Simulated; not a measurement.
System: ZnSe, space group P4/nmm, 4 atoms in the cell.

```cif
data_structure
_symmetry_space_group_name_H-M 'P 1'
_symmetry_Int_Tables_number 1
_cell_length_a 4.1077
_cell_length_b 4.1077
_cell_length_c 6.0704
_cell_angle_alpha 90.000
_cell_angle_beta 90.000
_cell_angle_gamma 90.000
_cell_volume 102.43
loop_
_atom_site_label
_atom_site_type_symbol
_atom_site_fract_x
_atom_site_fract_y
_atom_site_fract_z
_atom_site_occupancy
Se1 Se 0.50000 0.00000 0.75372 1
Se2 Se 0.00000 0.50000 0.24628 1
Zn1 Zn 0.50000 0.50000 0.00000 1
Zn2 Zn 0.00000 0.00000 0.00000 1
```

PBE, built-in PAW, no spin polarisation, no spin-orbit coupling, 5×5×4 k mesh, 420 eV cutoff, Fermi-Dirac smearing of 0.05 eV.

What will the band structure look like? The path is Γ–X–M–Γ–Z–R–A–Z|X–R|M–A.

The bands leave a gap. The gap along this path is 1.95 eV and direct: both edges lie at Γ. At Z the lowest conduction band lies only 0.10 eV higher. Two bands meet at the valence-band top at Γ: it is doubly degenerate (spin aside). The next level lies only 0.01 eV lower. The top valence band spans 2.4 eV and the lowest conduction band 2.7 eV. The direct gaps are 1.95 eV at Γ, 4.25 eV at X and 5.46 eV at M.

Spin-orbit coupling is left out, which matters for Se. LDA, GGA and most meta-GGA functionals understate gaps. The usual form of ZnSe is zincblende.

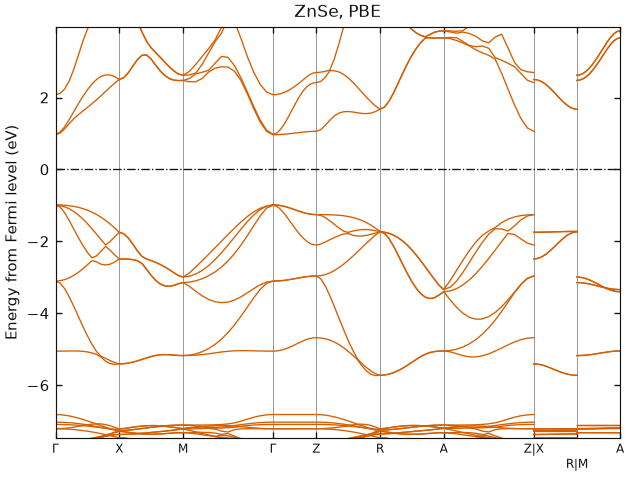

Band structure. Energies are counted from the Fermi level.

The PBE band structure behind this (4 atoms in its input) took 2.5 s (wall time) on 2 threads of AMD EPYC 9R45 (Zen 5), with a peak memory of 0.58 GiB. Launch command: `dft run input.yaml --threads 2 --pin off --max-ram 5632MiB --backend cpu --events-out ev --progress --plain --runs-dir out`. The host was shared, so the time is rough. The program was a development build.
